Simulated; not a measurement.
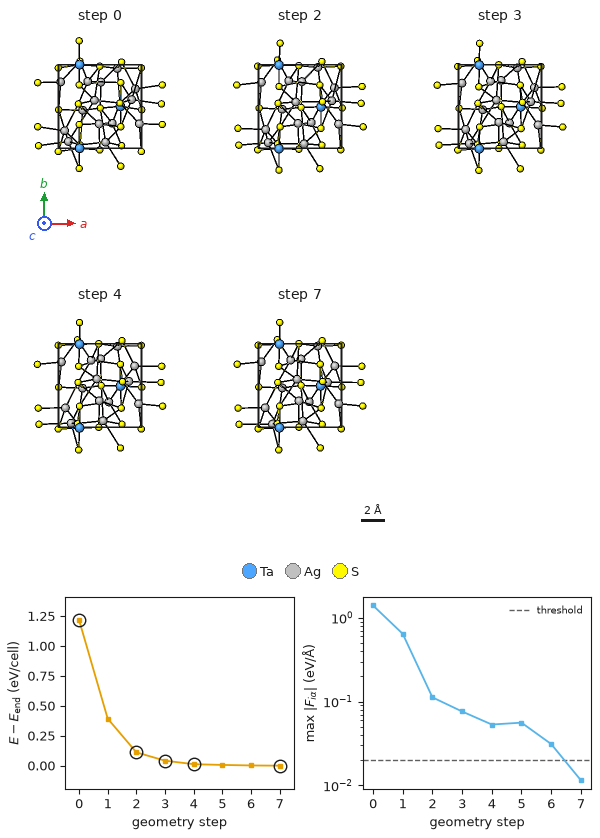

Frames of a relaxation of crystalline TaAg₇S₆ (set up in Pc), marked on the history of the run. The picture is a ball-and-stick view of the reduced cell, seen along the c axis. Lengths and directions refer to the drawn axes.

All numbers below come from an electronic-structure code, DFT, PBE, plane-wave PAW, default files, scalar-relativistic. Settings: plane-wave cutoff 420 eV; k-point mesh 5 × 4 × 3; occupations fermi dirac; smearing width 0.02 eV; no spin polarisation; atoms relaxed in a fixed cell; force threshold 0.02 eV/Å; at most 60 steps.

> Describe the path.

The largest moves, 0.49 Å, are those of Ag atoms. By element the largest moves are Ag 0.49 Å, S 0.32 Å, Ta 0.04 Å. The cell doesn't change. Some distances before and after: Ag–S 3.055 → 3.626 Å, Ag–S 3.003 → 3.436 Å, Ag–S 2.990 → 2.684 Å, Ag–S 2.695 → 2.984 Å. Bond angles that change, for instance: S–Ag–S 105.3° → 127.0°, Ag–S–Ag 125.1° → 145.7°, Ag–S–Ag 112.2° → 132.5°. The space group stays Pc (No. 7). After 7 geometry steps the energy has fallen by 1.217 eV per cell of the calculation. Largest force component: 1.4 eV/Å at the start, 0.012 eV/Å at the end. Cost: 7.5 min on 4 threads of Intel(R) Xeon(R) Platinum 8488C (Sapphire Rapids) (shared host), peak memory 4.7 GiB. From step 0 to 2: S atoms move most (0.27 Å), energy −1.106 eV per cell of the calculation. From step 2 to 3: Ag atoms move most (0.20 Å), energy −69.6 meV per cell of the calculation. From step 3 to 4: Ag atoms move most (0.18 Å), energy −29.2 meV per cell of the calculation. From step 4 to 7: Ag atoms move most (0.14 Å), energy −12.5 meV per cell of the calculation.
